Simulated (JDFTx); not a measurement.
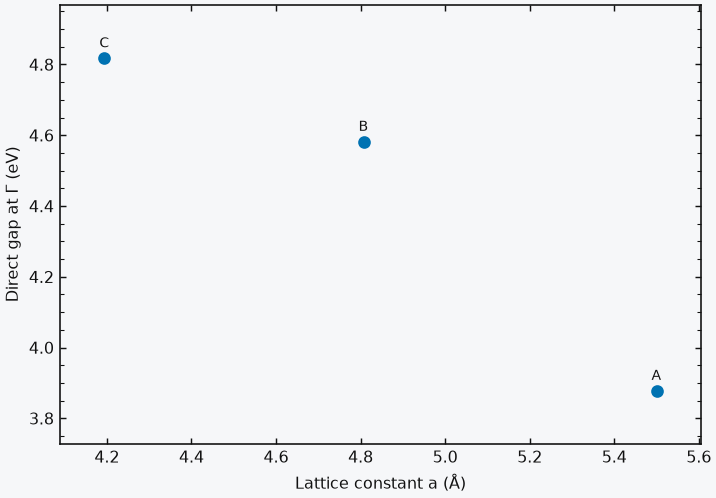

Direct gap at Γ, for three rocksalt crystals against the lattice constant, each in its database cell. All by JDFTx with LDA, without spin-orbit coupling, no moments; potentials: PseudoDojo-SR-LDA-0.4.1-standard.

Which letter is which compound? They are BaO, CaO and MgO.

A is BaO; B is CaO; C is MgO.

How does the value at Γ change from Mg to Ba?

MgO 4.82, CaO 4.58 and BaO 3.88 eV: it falls at each step to the heavier element.

| compound | a (Å) | k mesh | Γ (eV) | smallest gap found (eV) |
| --- | --- | --- | --- | --- |
| MgO | 4.194 | 11×11×11 | 4.82 | 4.82 |
| CaO | 4.807 | 10×10×10 | 4.58 | 3.49 |
| BaO | 5.500 | 8×8×8 | 3.88 | 1.80 |

LDA, GGA and most meta-GGA functionals understate gaps. MgO and CaO: the cell is a database's computed one. BaO: this release of the barium file is off. BaO: spin-orbit coupling is left out, which matters for Ba. The cells aren't all at rest for this functional, so they lie at different pressures. In CaO and BaO the smallest gap is indirect or lies off these points.

Time and hardware: 3 timed runs behind this (LDA single point; inputs of 2 atoms) took 53 s to 2 min of wall time each, on one thread of various Arm Neoverse and Intel Xeon processors. Launch command of the longest: `jdftx -c 1 -i CaO.in -o CaO.out`. The hosts were shared with other jobs.
